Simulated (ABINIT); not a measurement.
Electronic-structure run, with input and output: W (part 3 of 3)

Continued. System: W (1 atom in the cell). Method: Kohn-Sham DFT of a periodic cell, PBE, JTH PAW PBE v2.0, no spin polarisation (ABINIT 10.8.3); cutoff 408.17 eV, 12×12×12 k-mesh, fermi-dirac of 0.05 eV. The structure derives from an entry of the Crystallography Open Database.

Geometry of the input (Å; fractional positions):
```
-1.5823  1.5823  1.5823
1.5823  -1.5823  1.5823
1.5823  1.5823  -1.5823
W  0.0000  0.0000  0.0000
```

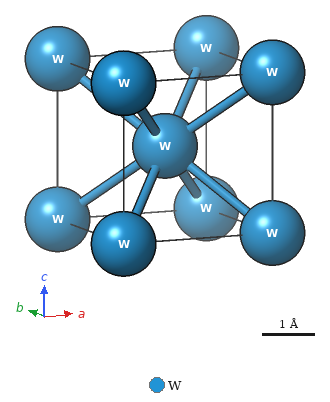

Figure 1. The input geometry (ball-and-stick view of the cell 2 times as large as that of the calculation, set on its symmetry axes, seen slightly off an axis).

Log, continued
```
 cartesian coordinates (angstrom) at end:
    1      0.00000000000000     0.00000000000000     0.00000000000000
 length scales=  5.179176050084  5.179176050084  5.179176050084 bohr
              =  2.740701935100  2.740701935100  2.740701935100 angstroms
 Eigenvalues (   eV  ) for nkpt=  30  k points:
 kpt#   1, nband= 15, wtk=  1.00000, kpt=  0.0000  0.0000  0.0000 (reduced coord)
 -64.39869  -27.95143  -27.95143  -27.95143    0.16068    8.58373    8.58373    8.58373
  12.07133   12.07133   24.62139   24.62139   24.62139   36.69216   36.69216
 kpt#   2, nband= 15, wtk=  1.00000, kpt=  0.0714 -0.0714  0.0714 (reduced coord)
 -64.38544  -28.04353  -27.99446  -27.99446    0.65124    8.54121    8.54121    8.81125
  11.34236   12.32853   25.40466   25.45339   25.45339   32.43865   37.39960
 kpt#   3, nband= 15, wtk=  1.00000, kpt=  0.1429 -0.1429  0.1429 (reduced coord)
 -64.34915  -28.27244  -28.11533  -28.11533    1.99235    8.55995    8.55995    9.47911
   9.68632   12.94055   27.13593   27.57124   27.68475   27.68475   37.06598
 kpt#   4, nband= 15, wtk=  1.00000, kpt=  0.2143 -0.2143  0.2143 (reduced coord)
 -64.29963  -28.53369  -28.29385  -28.29385    3.77580    7.84995    8.91393    8.91393
  10.53753   13.34272   24.70468   28.96634   29.90134   29.90134   34.73995
 kpt#   5, nband= 15, wtk=  1.00000, kpt=  0.2857 -0.2857  0.2857 (reduced coord)
 -64.24719  -28.72918  -28.49354  -28.49354    5.16036    6.22854    9.80259    9.80259
  11.88390   13.32134   24.85106   27.70995   27.70995   30.56206   37.18493
 kpt#   6, nband= 15, wtk=  1.00000, kpt=  0.3571 -0.3571  0.3571 (reduced coord)
 -64.20292  -28.82615  -28.67635  -28.67635    4.99652    5.14195   11.30057   11.30057
  13.32082   14.38287   23.88492   23.88492   26.91449   31.83462   34.01771
 kpt#   7, nband= 15, wtk=  1.00000, kpt=  0.4286 -0.4286  0.4286 (reduced coord)
 -64.17377  -28.84964  -28.80391  -28.80391    4.23387    4.35739   13.33978   13.33978
  14.50541   16.63895   20.27692   20.27692   27.31306   32.24683   32.68416
 kpt#   8, nband= 15, wtk=  1.00000, kpt=  0.5000 -0.5000  0.5000 (reduced coord)
 -64.16421  -28.85087  -28.85087  -28.85087    3.97584    3.97584   14.98205   14.98205
  14.98205   18.09228   18.09228   18.09228   25.90562   32.98497   32.98499
 kpt#   9, nband= 15, wtk=  1.00000, kpt=  0.4000 -0.4000  0.5000 (reduced coord)
 -64.17344  -28.88812  -28.80587  -28.76900    4.25111    4.33585   12.99163   13.11401
  15.06977   18.01408   18.90896   20.03378   27.64441   32.22567   32.53965
 kpt#  10, nband= 15, wtk=  1.00000, kpt=  0.3000 -0.3000  0.5000 (reduced coord)
 -64.19890  -28.98704  -28.68913  -28.55540    4.84130    5.37950   10.30245   10.62379
  15.30527   17.57125   19.67518   22.58783   29.10839   30.99312   33.50603
 kpt#  11, nband= 15, wtk=  1.00000, kpt=  0.2000 -0.2000  0.5000 (reduced coord)
 -64.22934  -29.10542  -28.53884  -28.27927    4.78900    7.00376    8.12285    9.87865
  15.61123   16.36821   20.24966   24.68675   26.31091   30.71721   38.10467
 kpt#  12, nband= 15, wtk=  1.00000, kpt=  0.1000 -0.1000  0.5000 (reduced coord)
 -64.25417  -29.20059  -28.41506  -28.04823    3.94447    6.72525    9.00690   11.05873
  14.44887   15.87035   20.67590   23.05619   26.19466   31.65146   37.34136
 kpt#  13, nband= 15, wtk=  1.00000, kpt=  0.0000  0.0000  0.5000 (reduced coord)
 -64.26362  -29.23651  -28.36736  -27.95749    3.53323    6.24446   10.48792   11.96867
  12.95031   15.97237   20.87863   21.44929   26.79207   32.49354   36.72639
 kpt#  14, nband= 15, wtk=  1.00000, kpt=  0.0000  0.0000  0.4000 (reduced coord)
 -64.27687  -29.12254  -28.32984  -27.95753    3.55372    6.42464    9.31865   12.04115
  12.76432   14.74789   22.16218   22.19326   28.56405   33.59550   34.51567
 kpt#  15, nband= 15, wtk=  1.00000, kpt=  0.0000  0.0000  0.3000 (reduced coord)
 -64.31048  -28.81473  -28.22723  -27.95485    3.15393    6.92968    8.05553   11.66244
  12.41305   12.45252   23.89653   25.06452   30.89580   32.40706   32.85796
 kpt#  16, nband= 15, wtk=  1.00000, kpt=  0.0000  0.0000  0.2000 (reduced coord)
 -64.35190  -28.41722  -28.09822  -27.95227    1.87678    7.63644    8.12377   10.39933
  11.34534   12.16663   25.30052   27.10544   27.67426   31.57261   32.94871
 kpt#  17, nband= 15, wtk=  1.00000, kpt=  0.0000  0.0000  0.1000 (reduced coord)
 -64.38578  -28.08243  -27.99266  -27.95186    0.63772    8.30041    8.50198    9.05030
  11.67163   12.08020   25.00030   25.43702   25.71622   33.76527   35.06531
 kpt#  18, nband= 15, wtk=  1.00000, kpt=  0.0000  0.0000  0.0000 (reduced coord)
 -64.39869  -27.95143  -27.95143  -27.95143    0.16068    8.58373    8.58373    8.58373
  12.07133   12.07133   24.62139   24.62139   24.62139   36.69216   36.69216
 kpt#  19, nband= 15, wtk=  1.00000, kpt=  0.0417  0.0417  0.0417 (reduced coord)
 -64.38532  -28.09945  -27.96699  -27.96699    0.65655    8.34419    8.34419    9.16093
  11.87990   11.87990   24.93088   25.63386   25.63386   34.57267   34.57268
 kpt#  20, nband= 15, wtk=  1.00000, kpt=  0.0833  0.0833  0.0833 (reduced coord)
 -64.35078  -28.45118  -28.01708  -28.01708    1.97543    7.64931    7.64931   10.88677
  11.80898   11.80898   25.85900   26.89986   26.89986   32.19056   33.80513
 kpt#  21, nband= 15, wtk=  1.00000, kpt=  0.1250  0.1250  0.1250 (reduced coord)
 -64.30962  -28.80238  -28.11154  -28.11154    3.75212    6.87752    6.87752   12.13738
  12.13738   13.63017   25.89594   25.89594   26.68800   27.40464   37.40016
 kpt#  22, nband= 15, wtk=  1.00000, kpt=  0.1667  0.1667  0.1667 (reduced coord)
 -64.27641  -28.97078  -28.25223  -28.25223    5.60437    6.45140    6.45140   12.61413
  12.61413   16.89415   21.54878   24.36791   24.36791   29.56558   35.98070
 kpt#  23, nband= 15, wtk=  1.00000, kpt=  0.2083  0.2083  0.2083 (reduced coord)
 -64.25883  -28.88461  -28.42384  -28.42384    6.48734    6.48734    6.94411   12.98286
  12.98286   17.70280   19.92613   23.14101   23.14101   32.33778   36.90532
 kpt#  24, nband= 15, wtk=  1.00000, kpt=  0.2500  0.2500  0.2500 (reduced coord)
 -64.25543  -28.60139  -28.60139  -28.60139    6.84629    6.84629    6.84629   13.11729
  13.11729   16.45765   22.09059   22.09059   22.09059   35.71372   35.71372
 kpt#  25, nband= 15, wtk=  1.00000, kpt=  0.2917  0.1250  0.2917 (reduced coord)
 -64.25493  -28.74984  -28.74984  -28.27977    5.81798    7.20562    7.20562   12.96604
  12.96604   17.08567   21.27402   21.27402   24.29061   33.64412   33.64412
 kpt#  26, nband= 15, wtk=  1.00000, kpt=  0.3333  0.0000  0.3333 (reduced coord)
 -64.24688  -28.84578  -28.84578  -28.11502    5.45117    7.12630    7.12630   12.63610
  12.63610   17.98303   21.10192   21.10192   27.32837   31.63431   31.63431
 kpt#  27, nband= 15, wtk=  1.00000, kpt=  0.3750 -0.1250  0.3750 (reduced coord)
 -64.22677  -28.88540  -28.88540  -28.20249    6.33944    6.33944    6.46491   12.66156
  12.66156   18.70281   21.13928   21.13928   30.56543   30.56543   30.81426
 kpt#  28, nband= 15, wtk=  1.00000, kpt=  0.4167 -0.2500  0.4167 (reduced coord)
 -64.19859  -28.88098  -28.88098  -28.47023    5.20689    5.20689    8.89899   13.29505
  13.29505   19.22308   20.37128   20.37128   31.04902   31.04902   31.37850
 kpt#  29, nband= 15, wtk=  1.00000, kpt=  0.4583 -0.3750  0.4583 (reduced coord)
 -64.17363  -28.86030  -28.86030  -28.73907    4.30829    4.30829   12.34206   14.30646
  14.30646   18.96125   18.96125   19.13479   27.82167   32.33049   32.33049
 kpt#  30, nband= 15, wtk=  1.00000, kpt=  0.5000 -0.5000  0.5000 (reduced coord)
 -64.16421  -28.85087  -28.85087  -28.85087    3.97584    3.97584   14.98205   14.98205
  14.98205   18.09228   18.09228   18.09228   25.90562   32.98497   32.98499

== END DATASET(S) ==============================================================
================================================================================

 -outvars: echo values of variables after computation  --------
            acell      5.1791760501E+00  5.1791760501E+00  5.1791760501E+00 Bohr
           etotal1    -6.9031805031E+01
            fcart1    -0.0000000000E+00 -0.0000000000E+00 -0.0000000000E+00
            rprim     -5.7735026920E-01  5.7735026920E-01  5.7735026920E-01
                       5.7735026920E-01 -5.7735026920E-01  5.7735026920E-01
                       5.7735026920E-01  5.7735026920E-01 -5.7735026920E-01
           strten1    -1.5343482317E-04 -1.5343482317E-04 -1.5343482317E-04
                       0.0000000000E+00  0.0000000000E+00  0.0000000000E+00
 Calculation completed.
```

Command: `abinit run.abi > log 2>&1`.
